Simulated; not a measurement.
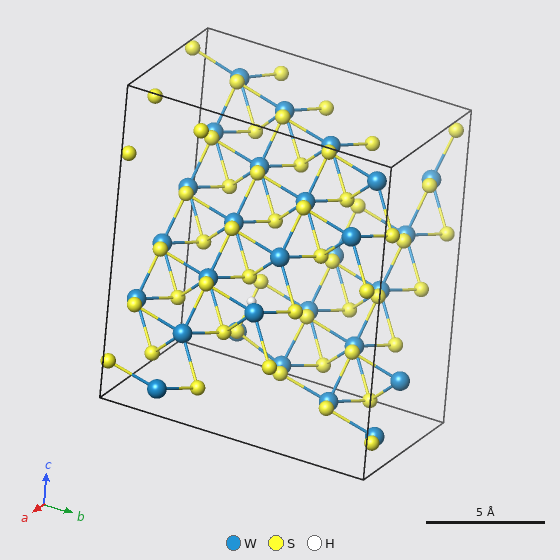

A ball-and-stick rendering, viewed slightly off an axis. The supercell is drawn as a box. The host is WS2, in a cell of 72 sites, and the cell carries a charge of -1.

Name the defect and give its surroundings.

An interstitial hydrogen atom. It is bonded to one S at about 1.5 Å. Some metal-metal contacts may not be counted.

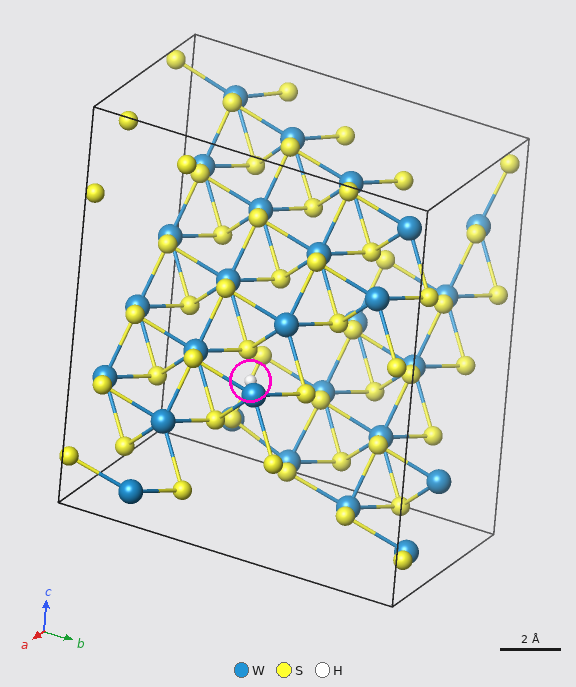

The same cell with a ring at the defect's site.

The atoms were relaxed in the host's cell with DFT PBE, scalar-relativistic, plane waves, PAW.

Time and hardware: the PBE relaxation behind this took 70 s (wall time) on 4 threads of Intel Xeon at 2.8 GHz (Skylake/Cascade Lake). Shared machine; development build.
